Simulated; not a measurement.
**HgO: single-point calculation**

System: HgO (Fm-3m, 2 atoms in the cell).
Method: DFT LDA+U, scalar-relativistic, plane waves, PAW, Ueff = 5.1 eV on Hg d, spin-polarised.

The structure derives from a Materials Project entry. It belongs to a series of runs on one base structure; here: as before, with the keys of group cell set back to the reference's. Figures and captions count atoms from 1; the log counts them from 0 in places.

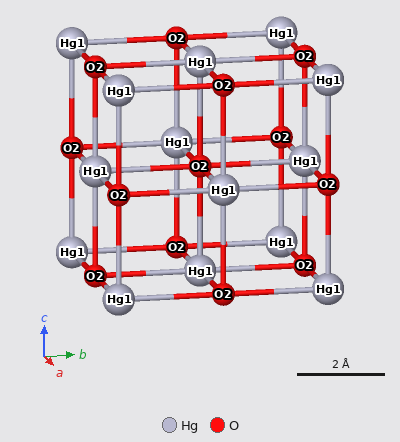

Figure 1. The structure (ball-and-stick view of the cell 4 times as large as that of the calculation, set on its symmetry axes, seen slightly off an axis; atoms are numbered from 1 in the order of the input). Near neighbours in the crystal (not all of them lie inside the picture): Hg has 6 O at 2.47 Å; O has 6 Hg at 2.47 Å.

**Input file**
```yaml
crystal:
  lattice:
    - [0.0, 2.466883, 2.466883]
    - [2.466883, 0.0, 2.466883]
    - [2.466883, 2.466883, 0.0]
  atoms:
    - { symbol: Hg, position: [0.0, 0.0, 0.0] }
    - { symbol: O, position: [0.5, 0.5, 0.5] }
basis:
  ecutwfc: 420
kpoints:
  mp_grid: { grid: [4, 4, 4] }
hamiltonian:
  xc: lda
  hubbard: { sites: [{ species: Hg, l: d, u_eff: 5.1 }] }
scf:
  occupations: { method: fermi_dirac, width: "1000 K" }
  n_extra_bands: 5
  mixing: { algorithm: anderson, beta: 0.27, preconditioner: kerker }
  max_iter: 81
output:
  forces: true
  stress: true
  eigenvalues: true
magnetization:
  spin_polarized: true
  initial_magnetization: 3.0
```

Machine: 1 thread of an x86-64 CPU, shared host.

Run as:
```bash
dft run input.yaml --threads 1 --pin off --max-ram 1331MiB --backend cpu --events-out ev --progress --plain --runs-dir out
```

**Output**
```
Warning: the band count 18 (scf.n_extra_bands) hosts the net moment |M| = 3.0000 μB (N_el = 26) but caps the reachable moment at 2·n_bands − N_el = 10.0000 μB, below the 19 bands that the automatic rule leaves for it — a moment growing past the seed, or the majority channel's smearing tail, pins there with fewer empty majority states than that count leaves; raise or omit scf.n_extra_bands unless the cap is intended
Hg: projections on atomic orbitals take those of the free atom [Kr 4d10 4f14] 5s2 5p6 5d10 6s2, of charge +0.00 (hamiltonian.pseudopotentials.projection_atoms); the dataset's partial waves leave at most 1.0e-4 of an orbital's norm unspanned inside its sphere
O: projections on atomic orbitals take those of the free atom [He] 2s2 2p4, of charge +0.00 (hamiltonian.pseudopotentials.projection_atoms); the dataset's partial waves leave at most 1.9e-8 of an orbital's norm unspanned inside its sphere
scf.n_extra_bands = 5 over 13 filled bands (N_el = 26.0): the run solves 18 bands
Engine: dft, x86_64-unknown-linux-gnu
Pseudopotentials: kind: paw
Pseudopotential: Hg, paw, valence charge 20, recommended cutoff 420 eV (normal), Hg.paw
Pseudopotential: O, paw, valence charge 6, recommended cutoff 420 eV (normal), O.paw
Functional definition: SPW92
  exchange = slater_x
  correlation = pw_c
Crystal: 2 atoms, lattice volume = 30.024 Å³
Basis set: ecut = 420 eV, 561 PW (Γ)
Bands: 18, of which v1, the nominal top of the filled ones, is band 13 counted from 1 (12 counted from 0)
Symmetry: 48 space group operations
Space group: Fm-3m (ITA 225), of the structure as read, at distance tolerance 3.1e-5 Å
Magnetic group: BNS 225.116 (UNI 1618), of the structure as read, at distance tolerance 3.1e-5 Å
k-points: 8 of 64
Non-local potential: Hg, projectors of the file, l = 0: 3, l = 1: 2, l = 2: 2, l = 3: 1
Non-local potential: O, projectors of the file, l = 0: 2, l = 1: 2, l = 2: 1
PAW form: soft (Blöchl's): semilocal exchange-correlation on the pseudo side does not see the compensation charge
PAW frozen core: Hg, regenerated for the run's functional, and the local potential with it (the file was generated under x = pbe(κ = 0.804, μ = 0.2195149727645171), c = pbe(β = 0.06672455060314922))
PAW frozen core: O, regenerated for the run's functional, and the local potential with it (the file was generated under x = pbe(κ = 0.804, μ = 0.2195149727645171), c = pbe(β = 0.06672455060314922))
PAW one-centre angular grid: Hg, 590 points (default); XC on 64 Gauss nodes
PAW one-centre angular grid: O, 110 points (default); XC on 64 Gauss nodes
Initial density: superposition of atomic densities (chi_scale 0.1, normalization cell, long waves kept (reshape's long-wave potential 0.00 eV rms))
Starting moments: Σ|m| = 3 μB on 2 of 2 sites
Initial wavefunctions: pseudopotential atomic-orbital guess
Functional: x = slater, c = lda
spin=Collinear: Kerker preconditioning applied to the charge; magnetization (m = ρ↑ − ρ↓) channel mixes plain (no charge-response kernel on spin).
SCF iter   1: F=—  HF=-14069.852502 eV  |F-HF|=—  |Δ(HF+E_count)|=         —  Δρ=1.23e-1 (↑4.48e-2 ↓1.23e-1)  dr2=5.84e0  dr2_m=1.20e0  M=3.000 μB ∫|m|=3.000 μB  β_m=1.00  ethr=3.10e-3  ⟨swp⟩=4.9  Hψ=1260  notcnv=0
SCF iter   2: F=—  HF=-14073.924082 eV  |F-HF|=—  |Δ(HF+E_count)|=         —  Δρ=9.10e-2 (↑9.10e-2 ↓8.56e-2)  dr2=1.98e-1  dr2_m=2.06e0  M=0.441 μB ∫|m|=0.586 μB  β_m=0.27  ethr=3.10e-3  ⟨swp⟩=2.1  Hψ=569  notcnv=0  defer=5
Mixer restart at iter 2: flushing history
SCF iter   3: F=—  HF=-14074.449227 eV  |F-HF|=—  |Δ(HF+E_count)|=   5.25e-1  Δρ=7.36e-2 (↑7.15e-2 ↓7.36e-2)  dr2=1.08e-1  dr2_m=1.40e0  M=0.305 μB ∫|m|=0.488 μB  β_m=0.27  ethr=7.60e-4  ⟨swp⟩=2.3  Hψ=419  notcnv=0  defer=7  κ⁻¹=1.0e0(r=1)
SCF iter   4: F=—  HF=-14074.782454 eV  |F-HF|=—  |Δ(HF+E_count)|=   3.33e-1  Δρ=6.19e-2 (↑5.88e-2 ↓6.19e-2)  dr2=6.28e-2  dr2_m=9.77e-1  M=0.185 μB ∫|m|=0.398 μB  β_m=0.27  ethr=4.15e-4  ⟨swp⟩=2.4  Hψ=460  notcnv=0  defer=5  κ⁻¹=1.9e-2(r=2)
SCF iter   5: F=—  HF=-14075.001300 eV  |F-HF|=—  |Δ(HF+E_count)|=   2.19e-1  Δρ=5.22e-2 (↑5.22e-2 ↓4.81e-2)  dr2=8.26e-3  dr2_m=6.89e-1  M=0.091 μB ∫|m|=0.316 μB  β_m=0.27  ethr=2.42e-4  ⟨swp⟩=2.0  Hψ=487  notcnv=0  defer=5  κ⁻¹=9.6e-5(r=3)
SCF iter   6: F=—  HF=-14075.146891 eV  |F-HF|=—  |Δ(HF+E_count)|=   1.46e-1  Δρ=4.38e-2 (↑3.80e-2 ↓4.38e-2)  dr2=1.94e-2  dr2_m=4.58e-1  M=0.037 μB ∫|m|=0.255 μB  β_m=0.27  ethr=3.18e-5  ⟨swp⟩=2.2  Hψ=532  notcnv=0  defer=5  κ⁻¹=2.6e-5(r=4)
SCF iter   7: F=—  HF=-14075.233031 eV  |F-HF|=—  |Δ(HF+E_count)|=   8.61e-2  Δρ=3.36e-2 (↑2.99e-2 ↓3.36e-2)  dr2=6.68e-3  dr2_m=2.77e-1  M=0.032 μB ∫|m|=0.210 μB  β_m=0.28  ethr=3.18e-5  ⟨swp⟩=1.5  Hψ=400  notcnv=0  defer=5
Mixer restart at iter 7: flushing history
spin-set hold released at iteration 7 (site moments contracting): the magnetisation degrees of freedom join the quasi-Newton model from the next iteration; the mixer history was flushed
SCF iter   8: F=—  HF=-14075.285177 eV  |F-HF|=—  |Δ(HF+E_count)|=   5.21e-2  Δρ=2.52e-2 (↑2.36e-2 ↓2.52e-2)  dr2=2.39e-3  dr2_m=1.64e-1  M=0.031 μB ∫|m|=0.174 μB  β_m=0.27  ethr=2.57e-5  ⟨swp⟩=1.5  Hψ=355  notcnv=0  defer=5  κ⁻¹=1.0e0(r=1)
SCF iter   9: F=—  HF=-14075.356544 eV  |F-HF|=—  |Δ(HF+E_count)|=   7.14e-2  Δρ=4.37e-3 (↑4.37e-3 ↓2.08e-3)  dr2=1.27e-3  dr2_m=2.75e-3  M=0.014 μB ∫|m|=0.050 μB  β_m=0.31  ethr=9.19e-6  ⟨swp⟩=2.0  Hψ=527  notcnv=0  defer=5  κ⁻¹=1.1e-4(r=2)
SCF iter  10: F=—  HF=-14075.358373 eV  |F-HF|=—  |Δ(HF+E_count)|=   1.83e-3  Δρ=1.24e-3 (↑1.16e-3 ↓1.24e-3)  dr2=1.53e-4  dr2_m=3.62e-4  M=-0.000 μB ∫|m|=0.011 μB  β_m=0.27  ethr=4.88e-6  ⟨swp⟩=1.5  Hψ=405  notcnv=0  defer=6  κ⁻¹=1.9e-6(r=3)
SCF iter  11: F=—  HF=-14075.358897 eV  |F-HF|=—  |Δ(HF+E_count)|=   5.25e-4  Δρ=1.92e-3 (↑1.92e-3 ↓7.60e-4)  dr2=2.95e-4  dr2_m=4.81e-4  M=0.007 μB ∫|m|=0.019 μB  β_m=1.08  ethr=5.89e-7  ⟨swp⟩=2.1  Hψ=429  notcnv=0  defer=6  κ⁻¹=8.3e-7(r=4)
SCF iter  12: F=—  HF=-14075.359125 eV  |F-HF|=—  |Δ(HF+E_count)|=   2.27e-4  Δρ=1.00e-4 (↑1.00e-4 ↓8.42e-5)  dr2=2.48e-6  dr2_m=1.72e-6  M=0.001 μB ∫|m|=0.001 μB  β_m=0.27  ethr=5.89e-7  ⟨swp⟩=1.9  Hψ=384  notcnv=0  defer=6  κ⁻¹=7.6e-7(r=5)
SCF iter  13: F=—  HF=-14075.359116 eV  |F-HF|=—  |Δ(HF+E_count)|=   8.13e-6  Δρ=4.93e-5 (↑4.93e-5 ↓4.01e-5)  dr2=1.26e-6  dr2_m=2.80e-7  M=-0.000 μB ∫|m|=0.000 μB  β_m=1.08  ethr=9.55e-9  ⟨swp⟩=2.3  Hψ=420  notcnv=0  defer=6  κ⁻¹=1.5e-7(r=6)
SCF iter  14: F=—  HF=-14075.359118 eV  |F-HF|=—  |Δ(HF+E_count)|=   1.31e-6  Δρ=2.88e-5 (↑2.88e-5 ↓1.65e-5)  dr2=2.74e-7  dr2_m=8.25e-8  M=-0.000 μB ∫|m|=0.000 μB  β_m=1.08  ethr=4.86e-9  ⟨swp⟩=2.6  Hψ=449  notcnv=0  defer=6  κ⁻¹=3.1e-9(r=7)
SCF iter  15: F=—  HF=-14075.359118 eV  |F-HF|=—  |Δ(HF+E_count)|=   6.94e-8  Δρ=4.00e-5 (↑4.00e-5 ↓2.10e-5)  dr2=1.62e-7  dr2_m=2.35e-7  M=-0.000 μB ∫|m|=0.000 μB  β_m=0.88  ethr=3.85e-10  ⟨swp⟩=5.3  Hψ=918  notcnv=0  κ⁻¹=6.9e-9(r=7)
iter 16 did not close the SCF: its close was put off for a magnetic moment that had not settled (scf_convergence_deferred on its scf_iter line)
SCF iter  16: F=-14075.359118 eV  HF=-14075.359118 eV  |F-HF|=1.94e-8  |Δ(HF+E_count)|=   1.46e-7  Δρ=9.00e-6 (↑9.00e-6 ↓6.72e-6)  dr2=3.50e-9  dr2_m=1.66e-8  M=-0.000 μB ∫|m|=0.000 μB  β_m=0.28  ethr=3.85e-10  ⟨swp⟩=3.8  Hψ=809  notcnv=0  κ⁻¹=2.8e-7(r=7)
iter 17 did not close the SCF: its close was put off for a magnetic moment that had not settled (scf_convergence_deferred on its scf_iter line)
SCF iter  17: F=-14075.359118 eV  HF=-14075.359118 eV  |F-HF|=3.47e-9  |Δ(HF+E_count)|=   2.31e-8  Δρ=1.33e-6 (↑1.33e-6 ↓1.14e-6)  dr2=8.87e-10  dr2_m=1.88e-10  M=-0.000 μB ∫|m|=0.000 μB  β_m=0.27  ethr=1.35e-11  ⟨swp⟩=1.0  Hψ=778  notcnv=0  κ⁻¹=9.8e-8(r=7)
iter 18 did not close the SCF: its close was put off for a magnetic moment that had not settled (scf_convergence_deferred on its scf_iter line)
SCF iter  18: F=-14075.359118 eV  HF=-14075.359118 eV  |F-HF|=2.62e-10  |Δ(HF+E_count)|=   3.82e-9  Δρ=7.26e-7 (↑7.26e-7 ↓6.94e-7)  dr2=3.21e-11  dr2_m=1.27e-10  M=0.000 μB ∫|m|=0.000 μB  β_m=0.38  ethr=3.41e-12  ⟨swp⟩=1.0  Hψ=826  notcnv=0  κ⁻¹=3.1e-7(r=7)
iter 19 did not close the SCF: its close was put off for a magnetic moment that had not settled (scf_convergence_deferred on its scf_iter line)
SCF iter  19: F=-14075.359118 eV  HF=-14075.359118 eV  |F-HF|=1.11e-10  |Δ(HF+E_count)|=  1.62e-10  Δρ=4.89e-7 (↑4.89e-7 ↓4.70e-7)  dr2=1.80e-11  dr2_m=5.53e-11  M=0.000 μB ∫|m|=0.000 μB  β_m=0.28  ethr=1.00e-12  ⟨swp⟩=1.0  Hψ=632  notcnv=0  κ⁻¹=3.0e-6(r=7)
SCF iter  20: F=-14075.359118 eV  HF=-14075.359118 eV  |F-HF|=5.46e-12  |Δ(HF+E_count)|=  1.22e-10  Δρ=9.76e-8 (↑9.76e-8 ↓9.64e-8)  dr2=2.41e-12  dr2_m=1.75e-12  M=0.000 μB ∫|m|=0.000 μB  ethr=1.00e-12  ⟨swp⟩=1.0  Hψ=632  notcnv=0
SCF 1 converged in 20 iterations: F = -14075.359118 eV  dr2 = 2.41e-12
  greatest PAW one-centre occupation: 1.000 electrons in one spin orbital (limit 2), on the Hg atom at site 0 (counted from 0), in its partial waves of l = 0
Bands: 43, of which v1, the nominal top of the filled ones, is band 13 counted from 1 (12 counted from 0)
Initial density: read from a saved state, or passed on in memory by an earlier SCF of this step, an earlier step, the calling program or the single point that the run made first
iter 1 solved again at ethr=4.70e-8 eV; its pass at ethr=3.10e-3 eV (dr2=1.22e-5 eV) is discarded
SCF iter   1: F=—  HF=-14075.359118 eV  |F-HF|=—  |Δ(HF+E_count)|=         —  Δρ=3.73e-7  dr2=1.78e-11  ethr=4.70e-8  ⟨swp⟩=3.1  Hψ=2378  notcnv=0
eigensolver tolerance schedule: the retry pair's looser diagonalisation over-reported the residual by 687275.20 of it (diagonalisation noise at an unbounded share of the residual, at the tolerance the schedule requests for it); recorded, not acted on — ethr = c·dr2/N_el stays at c = 1.0e-1
SCF iter   2: F=-14075.359118 eV  HF=-14075.359118 eV  |F-HF|=1.09e-11  |Δ(HF+E_count)|=   7.93e-9  Δρ=1.57e-7  dr2=5.41e-12  ethr=1.00e-12  ⟨swp⟩=3.1  Hψ=538  notcnv=0
SCF 2 converged in 2 iterations: F = -14075.359118 eV  dr2 = 5.41e-12
an SCF without moments, with the run's symmetry operations kept, reached no lower state that the run goes on to. This is no proof of a minimum. Whole fillings of corrected shells: none was tried
WARN: the starting moments were not kept: the SCF closed with an absolute magnetisation of 1.4e-7 μB, where they sum to 3 μB in size (2 sites). That is at most 0.1 of that sum. Measured as dr2_m measures the in/out step, that magnetisation stands 6.7e-15 eV from none, at or under the dr2_threshold of 1.0e-7 eV: it is no larger than a step whose dr2_m would equal this threshold. The system may hold no moment; this SCF shows only that its start led to no more than that. To try another start: raise the starting moments (crystal.atoms[].spin, magnetization.per_species, magnetization.initial_magnetization, or on a non-collinear deck that types none of these the spinor_matrix: blocks that start its atoms; where the total moment is fixed, keep their sum and leave initial_magnetization as it is; typed ones take the place of any that the run laid by itself, positive ones on a crystal's lanthanoids without a Hubbard term where scf.initial_density.shell_occupations: [] is typed) or, if the notice of its spin-set hold's release reads "site moments contracting" or "site moments show no strong build", lengthen the hold (scf.mixing.spin_hold: { on: { confirm: 4 } }). Each may lead to a state that holds a moment. A second SCF, from the converged charge density, with the starting moments and any scf.initial_density.shell_occupations laid on it anew, would have followed, and was not run: the deck does not ask for one (magnetization.retry_lost_moments is false, the default). To let it run, set magnetization.retry_lost_moments: true and run the deck again, where that key's refused combinations let it; where memory then withholds it, that run's warning says so.
this state was not tested for a lower state beside it, because the mixer in use, unlike msr1, does not test its closes by its own steps (another_mixer; see scf.mixing.algorithm and scf.lower_state_search)
SCF converged after 20 iterations
Magnetization: 0.0000 μB (13.0000 up, 13.0000 down)
Absolute magnetization: 0.0000 μB (∫|ρ↑−ρ↓|, with the PAW one-centre terms)
Spin contamination: 0.0000 ħ² per cell (⟨S²⟩ above its minimum at these occupations)
Per-site moments (μB) at R_I (Å): [(4.846059397371864e-8, 1.0175892375000002), (4.767574744017557e-8, 1.0175892375000002)]
Free energy (F): -14075.359118 eV
Harris-Foulkes:  -14075.359118 eV  (|F-HF|=5.46e-12)
Internal energy: -14075.348795 eV  (E = F + TS)
E sigma→0 (E₀):  -14075.353957 eV
Entropy (-TS):   -0.010323 eV (-5.161 meV/atom)
Fermi energy:    11.729533 eV
--- Per-component energies (eV) ---
  E_band       = -413.023399
  E_kinetic    = 772.076040
  E_local      = -2726.181598  (includes V_loc(G=0)·N_el)
  E_nonlocal   = 133.632859
  E_hartree    = 1133.217528
  E_xc         = -288.516868
  E_vxc        = -351.405198  (∫ρ·V_xc dr)
  E_hubbard    = 0.057985  (on-site DFT+U / exact-exchange correction)
  E_vhub       = -25.325789  (the Hubbard potential's part of the band-sum identity)
  E_paw        = -9801.521055  (= ΣΔE_a)
  E_vpaw       = -482.257786  (= ΣTr[D̂ρ^β])
  E_aug_tail   = 0.003056  (compensation charges beyond the density's cutoff)
  E_ewald      = -3298.789757
  E_core_change = 0.673014  (= ΣΔE_core)
  E_smearing   = -0.010323  (= −TS)
  E_closure    = -0.000000  (closes the sum)
  Σ components = -14075.359118   (vs F -14075.359118, Δ=0.00e0)
--- Forces (eV/Å), atoms counted from 1 ---
  atom   1  Hg    -0.00000000     0.00000000    -0.00000000
  atom   2  O      0.00000000    -0.00000000    -0.00000000
  max |Σ_I F_I| component: 1.62e-29 eV/Å
--- Stress (GPa, compression-positive) ---
      -10.394318      -0.000000       0.000000
        0.000000     -10.394318       0.000000
        0.000000      -0.000000     -10.394318
  P = ⅓ Tr σ = -10.3943 GPa (-103.943 kbar)
--- Band table (eV; the first three rows and the last of 16) ---
  k-point 0 ↑: bands = ["-101.3895", "-49.7294", "-49.7294", "-49.7294", "-5.2218", "3.9146", "3.9146", "3.9146", "4.3007", "4.3007", "9.2983", "10.1180", "10.1180", "10.1180", "25.1000", "27.7976", "27.7976", "27.7976"]
  k-point 1 ↑: bands = ["-101.3894", "-49.7355", "-49.7304", "-49.7304", "-4.8968", "3.6357", "3.7937", "3.7937", "4.3111", "4.3111", "7.6080", "10.8285", "10.8285", "12.8608", "20.6850", "24.3667", "24.3667", "26.4861"]
  k-point 2 ↑: bands = ["-101.3896", "-49.7414", "-49.7314", "-49.7314", "-4.5400", "3.1553", "3.4638", "3.4638", "4.6171", "4.6171", "7.4391", "11.5218", "11.5218", "15.4577", "16.3568", "22.3645", "22.3645", "27.9646"]
  k-point 7 ↓: bands = ["-101.3892", "-49.7377", "-49.7377", "-49.7345", "-4.7757", "3.8553", "3.8553", "3.9314", "4.7801", "5.0244", "8.8363", "8.8363", "9.2456", "14.8835", "19.6914", "19.6914", "21.1633", "29.0080"]
Occupation matrices written to [file]
```

**Key numbers**

| quantity | value |
| --- | --- |
| outcome | converged |
| space group (tolerance 0.01 Å) | Fm-3m (225) |
| electrons treated | 26 |
| free energy | −14075.3591 eV |
| Fermi energy | 11.730 eV |
| gap on the k-point mesh | none (metallic) |
| net moment of the cell | 0.00 μB |
| integrated absolute moment | 0.00 μB |
| pressure | −10.39 GPa |
| largest force (length of the vector) | under 0.001 eV/Å |
| wall time | 5 s |
| peak memory | 0.33 GiB |

**Notes**

The k-point mesh is coarse (a preliminary or cheap run), so energies and forces are approximate. The electronic state found may not be the lowest one. Notes on the run: some starting moments were not kept; the state was not tested for a lower one. Spin–orbit coupling is left out, which matters for Hg.
